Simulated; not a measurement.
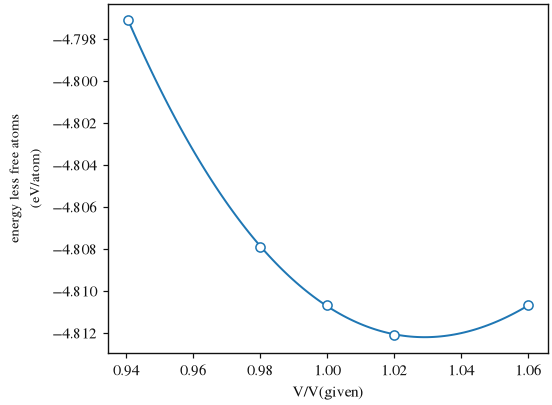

The figure shows the energy less free atoms against V/V(given).

How it was computed, with an electronic-structure code: periodic Kohn-Sham DFT of a crystal at fixed atoms, scaled to the stated factor times the given cell; pressure positive in compression, energy less spherical unpolarised free atoms. Level: PBE.

### For which of these solids was it computed?
A. As, Im-3m (No. 229), 19.1 Å³/atom
B. LiF, Fm-3m (No. 225), 8.2 Å³/atom
C. LuTe, Fm-3m (No. 225), 26.5 Å³/atom
D. InRh, Pm-3m (No. 221), 16.3 Å³/atom

B, LiF: energy less free atoms from −4.8121 eV/atom to −4.7971 eV/atom, V0 8.407 Å³/atom, B0 67 GPa. The others give: LuTe, energy less free atoms from −4.8575 eV/atom to −4.7927 eV/atom, V0 27.64 Å³/atom, B0 64 GPa; As, energy less free atoms from −4.2258 eV/atom to −4.2178 eV/atom, V0 19.11 Å³/atom, B0 78.9 GPa; InRh, energy less free atoms from −5.3020 eV/atom to −5.2148 eV/atom, V0 16.96 Å³/atom, B0 150 GPa.

For LuTe, limits of the calculation: no spin-orbit coupling on heavy atoms.

Timing: 20 timed runs behind this took 4.3 to 67 s of wall time each (median 19 s), on one thread (processor not recorded). The program was a development build.
